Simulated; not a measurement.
## Ba₄Ti₄PH₃O₁₂: molecular dynamics (part 5 of 5)

The same run, continued: Ba₄Ti₄PH₃O₁₂ (slab, 24 atoms in the cell); DFT PBE, scalar-relativistic, plane waves, PAW, PAW set soft_1, no spin polarisation; cutoff 420 eV, 2×2×1 k-mesh, Fermi–Dirac smearing of 0.02 eV. The structure derives from an entry of the Crystallography Open Database. The input holds or restrains some coordinates. It belongs to a series of runs on one base structure; here: dynamics from the start.

Geometry of the input (Å; fractional positions):
```
5.6448  0.0000  0.0000
0.0000  8.0500  0.0000
0.0000  0.0000  17.2336
Ba 0.0000  0.0000  0.0580
Ti 0.5000  0.2450  0.0580
O  0.2500  0.2605  0.1399
O  0.7500  0.2605  0.1399
O  0.5000  0.0110  0.0580
Ba 0.5000  0.0000  0.2218
Ti 0.0000  0.2450  0.2218
O  0.7500  0.2605  0.3037
O  0.2500  0.2605  0.3037
O  0.0000  0.0110  0.2218
Ba 0.0000  0.5000  0.0580
Ti 0.5000  0.7450  0.0580
O  0.2500  0.7605  0.1399
O  0.7500  0.7605  0.1399
O  0.5000  0.5110  0.0580
Ba 0.5000  0.5000  0.2218
Ti 0.0000  0.7450  0.2218
O  0.7500  0.7605  0.3037
O  0.2500  0.7605  0.3037
O  0.0000  0.5110  0.2218
P  0.9289  0.1035  0.4714
H  0.9659  0.2780  0.4837
H  0.6950  0.0387  0.4837
H  1.1260  -0.0062  0.4837
```

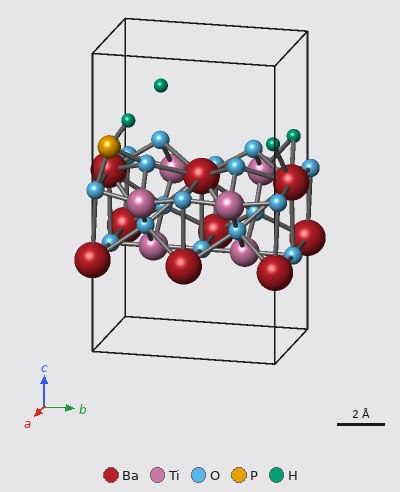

Fig. 1: The geometry at step 175 of the log (ball-and-stick view of the cell of the calculation, with the vacuum cut short, seen slightly off an axis).

Trajectory as extended XYZ, continued:
```
24
Lattice="5.6448 0.0000 0.0000 0.0000 8.0500 0.0000 0.0000 0.0000 17.2336" Properties=species:S:1:pos:R:3:forces:R:3 step=144 time_fs=72.0 energy=-41429.13956 temperature=3235.2
Ba    0.0000    0.0000    1.0000   -0.0331  -0.0122   0.3238
Ti    2.8224    1.9722    1.0000    0.0369   0.2251  -1.4978
O     1.4055    1.9824    1.9326   -2.7432   0.4436   1.7865
O     4.2147    1.9760    1.9539    2.7481   0.4722   1.5371
O     2.8224    0.0886    1.0000   -0.0277  -1.1715  -2.1455
Ba    2.8181    0.0094    4.1358   -0.2778  -0.7228   0.3556
Ti    0.0182    2.0511    3.9186   -0.4445   2.1889  -1.8626
O     4.2105    2.1459    4.8475   -1.3800  -1.1709   1.0735
O     1.3208    2.0316    5.0033    2.2942  -0.7306   1.7643
O     0.0008    0.0210    3.9618   -0.2208   0.1158  -2.4936
Ba    0.0000    4.0250    1.0000   -0.0293  -0.0234   0.6571
Ti    2.8224    5.9972    1.0000    0.0236   0.1516  -1.4972
O     1.4161    6.0145    1.9418   -2.6532   0.5914   1.6473
O     4.2233    6.0138    1.9506    2.6322   0.5779   1.6526
O     2.8224    4.1136    1.0000   -0.0033  -1.1424  -2.1904
Ba    2.8171    4.0627    4.1358   -0.1370   0.7115   0.8891
Ti    0.0000    6.1047    3.9344   -0.0220  -1.9350   2.8089
O     4.3447    5.9823    5.0767   -1.2047   0.6507  -0.6497
O     1.3050    5.9950    5.0640    1.2866   0.6431  -0.5562
O     0.0151    3.9711    4.0041    0.2355   0.3214  -3.8034
P     5.3402    0.6980    6.1674   -1.2426   0.3932   2.1010
H     5.3608    2.0042    6.7856    0.1080  -0.9064   0.4128
H     3.8946    0.4478    6.3479    1.2266  -0.3059   0.4848
H     5.8829   -0.2552    7.2075   -0.1730   0.6346  -0.7982
24
Lattice="5.6448 0.0000 0.0000 0.0000 8.0500 0.0000 0.0000 0.0000 17.2336" Properties=species:S:1:pos:R:3:forces:R:3 step=150 time_fs=75.0 energy=-41429.34514 temperature=3324.0
Ba    0.0000    0.0000    1.0000   -0.0414   0.0193   0.1367
Ti    2.8224    1.9722    1.0000   -0.0216  -0.0230   1.1582
O     1.3747    1.9848    2.0260   -1.0893   0.3595   0.3334
O     4.2369    1.9775    2.0405    1.2045   0.4106   0.0937
O     2.8224    0.0886    1.0000   -0.0424  -0.8359  -1.8900
Ba    2.8173    0.0082    4.1546   -0.5152  -0.8277  -0.1437
Ti    0.0177    2.0635    3.8611   -0.0154   2.6955   0.6675
O     4.1920    2.1355    4.8726    0.0836  -1.3781   0.4979
O     1.3429    2.0199    5.0608    0.2480  -1.0722   0.5829
O    -0.0015    0.0440    4.0000   -0.3157  -0.1097  -1.4401
Ba    0.0000    4.0250    1.0000   -0.0305   0.0360   0.4970
Ti    2.8224    5.9972    1.0000    0.0068  -0.0648   1.2875
O     1.3878    6.0207    2.0338   -0.9440   0.5316   0.1408
O     4.2501    6.0195    2.0434    0.9446   0.5083   0.1365
O     2.8224    4.1136    1.0000   -0.0160  -0.7765  -1.8924
Ba    2.8161    4.0679    4.1545   -0.1524   0.7522   0.8541
Ti   -0.0006    6.1008    3.8937    0.0380  -2.0676   5.2476
O     4.3254    5.9758    5.1219   -0.0219   0.8297  -1.8151
O     1.3261    5.9912    5.1113    0.0524   0.8276  -1.7414
O     0.0227    3.9810    4.0358    0.1902  -0.1496  -3.7074
P     5.3403    0.6887    6.1460   -0.3157  -0.0124  -0.1558
H     5.3883    1.9867    6.7176   -0.0120  -0.6416   0.9033
H     3.9449    0.3220    6.1599    1.0966  -0.2131   1.0787
H     5.9738   -0.4474    6.9480   -0.3312   1.2019  -0.8299
24
Lattice="5.6448 0.0000 0.0000 0.0000 8.0500 0.0000 0.0000 0.0000 17.2336" Properties=species:S:1:pos:R:3:forces:R:3 step=156 time_fs=78.0 energy=-41429.03131 temperature=3189.4
Ba    0.0000    0.0000    1.0000   -0.0633   0.0461   0.1715
Ti    2.8224    1.9722    1.0000    0.1359  -0.1837   2.8188
O     1.3378    1.9891    2.1215   -0.0055   0.2712  -0.7212
O     4.2658    1.9811    2.1278    0.0934   0.3361  -0.9933
O     2.8224    0.0886    1.0000   -0.0682  -0.5432  -1.7246
Ba    2.8161    0.0065    4.1734   -0.6882  -0.8356  -0.3973
Ti    0.0172    2.0808    3.8047    0.1718   2.8225   2.1675
O     4.1737    2.1176    4.9006    1.0959  -1.6006   0.5072
O     1.3666    2.0024    5.1217   -1.1967  -1.3985   0.1185
O    -0.0056    0.0665    4.0304   -0.4128  -0.1557  -0.2676
Ba    0.0000    4.0250    1.0000   -0.0481   0.0474   0.5569
Ti    2.8224    5.9972    1.0000    0.0208  -0.1104   3.1207
O     1.3541    6.0297    2.1267    0.2423   0.4579  -1.0051
O     4.2824    6.0279    2.1372   -0.2397   0.4185  -1.0360
O     2.8224    4.1136    1.0000   -0.0426  -0.5232  -1.7088
Ba    2.8150    4.0737    4.1738   -0.1506   0.7179   0.8744
Ti   -0.0011    6.0931    3.8624    0.0090  -2.0083   6.3754
O     4.3058    5.9738    5.1576    0.5907   0.8908  -2.3306
O     1.3478    5.9918    5.1494   -0.5763   0.9137  -2.1751
O     0.0312    3.9902    4.0474    0.1117  -0.5257  -3.4513
P     5.3398    0.6796    6.1240    1.5585   0.3240  -2.8589
H     5.4153    1.9179    6.7268   -0.0624   0.1037   1.2965
H     4.0778    0.1747    6.0606   -0.5377  -0.5386   1.1339
H     6.0399   -0.5408    6.6198    0.0619   1.0738  -0.4714
24
Lattice="5.6448 0.0000 0.0000 0.0000 8.0500 0.0000 0.0000 0.0000 17.2336" Properties=species:S:1:pos:R:3:forces:R:3 step=162 time_fs=81.0 energy=-41428.40919 temperature=2921.8
Ba    0.0000    0.0000    1.0000   -0.0658  -0.0227   0.5424
Ti    2.8224    1.9722    1.0000    0.2277  -0.2271   4.0879
O     1.3009    1.9949    2.2126    1.1248   0.1738  -2.1595
O     4.2952    1.9866    2.2095   -0.9756   0.2813  -2.3040
O     2.8224    0.0886    1.0000   -0.0895  -0.3223  -1.6891
Ba    2.8144    0.0042    4.1920   -0.7246  -0.6215  -0.1366
Ti    0.0169    2.1029    3.7524    0.3544   2.0768   4.3118
O     4.1612    2.0913    4.9313    1.6198  -1.5540   0.5224
O     1.3841    1.9777    5.1830   -1.9289  -1.1262  -0.5824
O    -0.0118    0.0880    4.0583   -0.4955  -0.3551  -0.6747
Ba    0.0000    4.0250    1.0000   -0.0406   0.1638   0.7830
Ti    2.8224    5.9972    1.0000    0.0446  -0.0841   4.3517
O     1.3218    6.0412    2.2140    1.1866   0.3499  -2.1728
O     4.3133    6.0386    2.2251   -1.2034   0.2795  -2.2388
O     2.8224    4.1136    1.0000   -0.0616  -0.3498  -1.6335
Ba    2.8139    4.0799    4.1936   -0.1433   0.4763   1.1600
Ti   -0.0016    6.0819    3.8427   -0.0565  -1.4576   7.2229
O     4.2893    5.9765    5.1807    0.9032   0.7298  -2.5581
O     1.3665    5.9973    5.1758   -0.9135   0.8487  -2.3176
O     0.0403    3.9967    4.0402   -0.0061  -0.5136  -3.2930
P     5.3433    0.6716    6.0946    1.7867   1.5584  -3.7062
H     5.4365    1.8488    6.8430   -0.1592  -0.2842   0.9950
H     4.1728   -0.0170    6.0584   -1.0025  -0.4736   1.0458
H     6.1125   -0.5458    6.2564    0.6187   0.4535   0.4430
24
Lattice="5.6448 0.0000 0.0000 0.0000 8.0500 0.0000 0.0000 0.0000 17.2336" Properties=species:S:1:pos:R:3:forces:R:3 step=169 time_fs=84.5 energy=-41427.19729 temperature=2401.1
Ba    0.0000    0.0000    1.0000   -0.0807  -0.0640   0.8708
Ti    2.8224    1.9722    1.0000    0.3211  -0.3203   4.5583
O     1.2659    2.0027    2.3040    2.3073   0.0526  -3.5360
O     4.3226    1.9949    2.2889   -1.9229   0.2661  -3.3688
O     2.8224    0.0886    1.0000   -0.0957  -0.1113  -1.5771
Ba    2.8120    0.0012    4.2136   -0.5820  -0.2471   0.0671
Ti    0.0174    2.1335    3.7014    0.3305   1.1356   6.0643
O     4.1576    2.0499    4.9709    1.8891  -1.4861   0.8362
O     1.3915    1.9414    5.2504   -2.2282  -0.5618  -1.1373
O    -0.0226    0.1105    4.0858   -0.7210  -0.5903  -1.5792
Ba    0.0000    4.0250    1.0000   -0.0385   0.2647   0.9038
Ti    2.8224    5.9972    1.0000    0.0410  -0.0708   4.9422
O     1.2921    6.0569    2.3011    1.8908   0.2555  -3.0316
O     4.3412    6.0530    2.3124   -1.9119   0.1465  -3.1262
O     2.8224    4.1136    1.0000   -0.0693  -0.2055  -1.4856
Ba    2.8124    4.0874    4.2176   -0.1112  -0.0256   1.3330
Ti   -0.0024    6.0655    3.8359   -0.1623  -0.8708   6.9393
O     4.2761    5.9846    5.1905    0.9621   0.4034  -2.2900
O     1.3821    6.0095    5.1911   -1.0431   0.7275  -2.0065
O     0.0509    4.0011    4.0095   -0.1430  -0.1987  -2.8537
P     5.3531    0.6673    6.0479    0.6799   1.3780  -2.2665
H     5.4436    1.7279    7.0731   -0.2286  -1.1728  -0.3073
H     4.2022   -0.2741    6.1652    0.6835   0.8429   0.5088
H     6.2558   -0.4960    5.8863    0.2331   0.4525   1.5420
24
Lattice="5.6448 0.0000 0.0000 0.0000 8.0500 0.0000 0.0000 0.0000 17.2336" Properties=species:S:1:pos:R:3:forces:R:3 step=175 time_fs=87.5 energy=-41426.16356 temperature=1957.6
Ba    0.0000    0.0000    1.0000   -0.0988  -0.1295   0.9923
Ti    2.8224    1.9722    1.0000    0.3981  -0.3611   4.4421
O     1.2490    2.0098    2.3620    3.0941  -0.1005  -4.2711
O     4.3352    2.0036    2.3376   -2.4140   0.2622  -3.7899
O     2.8224    0.0886    1.0000   -0.0970  -0.0013  -1.4610
Ba    2.8095   -0.0016    4.2321   -0.3457  -0.3049   0.0042
Ti    0.0185    2.1620    3.6692   -0.0331   0.5595   6.6487
O     4.1655    2.0056    5.0098    2.0053  -1.4726   1.3223
O     1.3848    1.9067    5.3019   -2.2992  -0.2311  -1.0839
O    -0.0360    0.1265    4.1006   -0.8203  -0.6227  -1.8330
Ba    0.0000    4.0250    1.0000   -0.0428   0.3806   0.8623
Ti    2.8224    5.9972    1.0000    0.0561  -0.0348   5.0411
O     1.2775    6.0720    2.3582    2.2569   0.2142  -3.4839
O     4.3541    6.0662    2.3692   -2.2896   0.0807  -3.6094
O     2.8224    4.1136    1.0000   -0.0725  -0.1781  -1.3501
Ba    2.8110    4.0939    4.2391   -0.0183  -0.1433   1.4388
Ti   -0.0033    6.0497    3.8437   -0.3147  -0.5364   6.7146
O     4.2703    5.9939    5.1853    0.8697   0.1895  -2.0770
O     1.3895    6.0243    5.1924   -1.0088   0.7890  -1.7092
O     0.0591    4.0036    3.9663   -0.2242  -0.0211  -2.3169
P     5.3639    0.6681    6.0007    0.8160   1.2615  -0.9504
H     5.4297    1.5255    7.2501   -0.1249  -0.9186  -1.1481
H     4.2756   -0.4286    6.3041    1.0889   1.2127  -0.4372
H     6.4023   -0.4158    5.7046   -0.3812   0.1062   2.0548
24
Lattice="5.6448 0.0000 0.0000 0.0000 8.0500 0.0000 0.0000 0.0000 17.2336" Properties=species:S:1:pos:R:3:forces:R:3 step=181 time_fs=90.5 energy=-41425.99304 temperature=1884.2
Ba    0.0000    0.0000    1.0000   -0.1066  -0.1947   1.0635
Ti    2.8224    1.9722    1.0000    0.4345  -0.3933   4.2418
O     1.2488    2.0164    2.3971    3.4621  -0.2381  -4.5163
O     4.3348    2.0138    2.3659   -2.5448   0.2647  -3.8085
O     2.8224    0.0886    1.0000   -0.0959   0.0544  -1.4149
Ba    2.8068   -0.0046    4.2506   -0.2129  -0.4623  -0.1731
Ti    0.0195    2.1915    3.6490   -0.4379  -0.1198   6.6036
O     4.1843    1.9534    5.0559    2.1324  -1.3245   1.6799
O     1.3656    1.8707    5.3476   -2.3802   0.0058  -0.8986
O    -0.0538    0.1391    4.1058   -0.7167  -0.6201  -1.5460
Ba    0.0000    4.0250    1.0000   -0.0423   0.5079   0.7915
Ti    2.8224    5.9972    1.0000    0.0673   0.0358   5.0983
O     1.2751    6.0882    2.3964    2.3940   0.1801  -3.7394
O     4.3547    6.0798    2.4066   -2.4167   0.0454  -3.8624
O     2.8224    4.1136    1.0000   -0.0778  -0.1826  -1.2825
Ba    2.8097    4.1003    4.2616    0.0639  -0.1282   1.4791
Ti   -0.0049    6.0329    3.8637   -0.3639  -0.1228   6.2881
O     4.2693    6.0043    5.1689    0.7913  -0.1225  -1.8483
O     1.3914    6.0433    5.1844   -0.8774   0.5446  -1.4528
O     0.0662    4.0060    3.9106   -0.2566   0.1868  -1.7621
P     5.3770    0.6723    5.9507    1.2048   1.1297  -0.4512
H     5.4062    1.2489    7.3333    0.1330   0.0657  -1.2567
H     4.4369   -0.4816    6.4069    0.6161   1.0676  -1.1718
H     6.5173   -0.3254    5.6958   -0.7697  -0.1795   1.9389
24
Lattice="5.6448 0.0000 0.0000 0.0000 8.0500 0.0000 0.0000 0.0000 17.2336" Properties=species:S:1:pos:R:3:forces:R:3 step=188 time_fs=94.0 energy=-41426.72359 temperature=2197.5
Ba    0.0000    0.0000    1.0000   -0.0902  -0.2271   1.1917
Ti    2.8224    1.9722    1.0000    0.3717  -0.4625   4.0526
O     1.2718    2.0224    2.4075    3.1047  -0.2447  -4.0187
O     4.3173    2.0274    2.3732   -2.2034   0.2724  -3.3316
O     2.8224    0.0886    1.0000   -0.0798   0.1459  -1.4747
Ba    2.8034   -0.0085    4.2720   -0.4059  -0.5764  -0.2264
Ti    0.0196    2.2255    3.6404   -0.5742  -1.2404   5.6853
O     4.2208    1.8837    5.1209    2.1062  -0.7749   1.6246
O     1.3270    1.8290    5.3946   -2.3893   0.4143  -0.9903
O    -0.0792    0.1495    4.1013   -0.2560  -0.6185  -1.1265
Ba    0.0000    4.0250    1.0000   -0.0253   0.6012   0.7268
Ti    2.8224    5.9972    1.0000    0.0673   0.0978   5.3715
O     1.2885    6.1083    2.4155    2.2618   0.0938  -3.8565
O     4.3390    6.0961    2.4236   -2.2654  -0.0327  -3.9535
O     2.8224    4.1136    1.0000   -0.0865  -0.1222  -1.3112
Ba    2.8082    4.1077    4.2889    0.0808  -0.1469   1.4386
Ti   -0.0074    6.0131    3.9013   -0.1137   0.5897   5.2887
O     4.2735    6.0154    5.1373    0.5387  -0.4758  -1.4131
O     1.3876    6.0688    5.1651   -0.7295  -0.1022  -1.2731
O     0.0727    4.0101    3.8336   -0.2797   0.4655  -1.1650
P     5.3969    0.6813    5.8905    2.2017   1.4699  -0.6769
H     5.3939    0.9445    7.3057    0.3011   1.5843  -0.2668
H     4.6773   -0.4418    6.4023   -0.9836  -0.4006  -1.2915
H     6.5725   -0.2384    5.8871   -0.5515  -0.3101   0.9961
24
Lattice="5.6448 0.0000 0.0000 0.0000 8.0500 0.0000 0.0000 0.0000 17.2336" Properties=species:S:1:pos:R:3:forces:R:3 step=194 time_fs=97.0 energy=-41427.59809 temperature=2573.7
Ba    0.0000    0.0000    1.0000   -0.0628  -0.2527   1.2745
Ti    2.8224    1.9722    1.0000    0.2705  -0.5057   3.9817
O     1.3097    2.0262    2.3928    2.1274  -0.1074  -3.0982
O     4.2893    2.0407    2.3598   -1.5048   0.2741  -2.6310
O     2.8224    0.0886    1.0000   -0.0584   0.2215  -1.5844
Ba    2.8002   -0.0123    4.2903   -0.6041  -0.5481  -0.2036
Ti    0.0187    2.2523    3.6442   -0.3797  -2.2549   4.3808
O     4.2644    1.8195    5.1860    1.6253   0.2423   0.9447
O     1.2798    1.7954    5.4290   -2.3900   0.6217  -1.2737
O    -0.1025    0.1548    4.0907    0.3754  -0.6541  -0.9984
Ba    0.0000    4.0250    1.0000   -0.0145   0.6615   0.6262
Ti    2.8224    5.9972    1.0000    0.0578   0.1627   5.6681
O     1.3133    6.1261    2.4092    1.9182  -0.0108  -3.7534
O     4.3122    6.1098    2.4151   -1.8939  -0.1276  -3.8070
O     2.8224    4.1136    1.0000   -0.0957  -0.0604  -1.3908
Ba    2.8069    4.1139    4.3133    0.0479  -0.1671   1.2934
Ti   -0.0098    5.9973    3.9439    0.3212   1.2059   3.6729
O     4.2802    6.0222    5.1019    0.0095  -0.7696  -0.7096
O     1.3801    6.0902    5.1410   -0.5284  -0.6251  -1.0069
O     0.0766    4.0163    3.7607   -0.2826   0.6659  -0.6924
P     5.4205    0.6936    5.8370    2.8916   1.8469  -0.1359
H     5.4078    0.8193    7.2508    0.0295   2.1320   0.4534
H     4.8024   -0.4377    6.2818   -1.8809  -1.5163  -0.8738
H     6.5695   -0.1926    6.1466    0.0216  -0.4348  -0.1365
24
Lattice="5.6448 0.0000 0.0000 0.0000 8.0500 0.0000 0.0000 0.0000 17.2336" Properties=species:S:1:pos:R:3:forces:R:3 step=200 time_fs=100.0 energy=-41428.63385 temperature=3017.5
Ba    0.0000    0.0000    1.0000   -0.0326  -0.2361   1.2749
Ti    2.8224    1.9722    1.0000    0.1794  -0.5021   3.7403
O     1.3590    2.0294    2.3614    0.8942   0.0720  -1.9787
O     4.2532    2.0555    2.3323   -0.6291   0.2685  -1.6879
O     2.8224    0.0886    1.0000   -0.0375   0.2706  -1.7084
Ba    2.7967   -0.0163    4.3084   -0.6025  -0.3912  -0.3032
Ti    0.0171    2.2750    3.6560   -0.0678  -3.0460   2.8188
O     4.3163    1.7568    5.2559    0.2287   1.9209  -0.2375
O     1.2197    1.7652    5.4565   -2.1415   0.6102  -1.5326
O    -0.1237    0.1566    4.0745    1.0209  -0.6727  -1.2521
Ba    0.0000    4.0250    1.0000   -0.0168   0.6871   0.4380
Ti    2.8224    5.9972    1.0000    0.0397   0.2470   5.8480
O     1.3484    6.1439    2.3827    1.4316  -0.1374  -3.4507
O     4.2753    6.1228    2.3861   -1.3701  -0.2306  -3.4249
O     2.8224    4.1136    1.0000   -0.1098  -0.0115  -1.4806
Ba    2.8057    4.1200    4.3385   -0.0028  -0.2030   1.0083
Ti   -0.0116    5.9836    3.9930    0.9161   1.6076   1.0806
O     4.2867    6.0249    5.0627   -0.9958  -1.1486   0.3264
O     1.3698    6.1084    5.1117   -0.0513  -0.9600  -0.3508
O     0.0790    4.0261    3.6839   -0.2395   0.8061  -0.2172
P     5.4518    0.7101    5.7837    2.3902  -0.6834   2.2686
H     5.4254    0.8686    7.2257   -0.1516   1.4636   0.0123
H     4.7823   -0.5374    6.0844   -0.7085   0.4463  -0.4394
H     6.5640   -0.1811    6.3989    0.0562  -0.1771  -0.7524
```

Key numbers:

```tsv
quantity	value
outcome	finished
mean temperature over the second half	2836 K
trajectory	200 steps, 100 fs
ensemble	nve
time step	0.5 fs
electrons treated	168
potential energy (free energy of the electrons) (last step)	−41428.6339 eV
Fermi energy (last step)	1.578 eV
largest force (length of the vector) (last step), held atoms and coordinates included	5.853 eV/Å
hardware	2 threads of Arm Neoverse V2, 24 GiB of memory available, shared host
wall time	36 min (CPU time 71 min)
peak memory	1.7 GiB
```

The input asks for low accuracy. The k-point mesh may be coarse for a cell of this size, so the results may not be converged. So short a trajectory is not equilibrated.
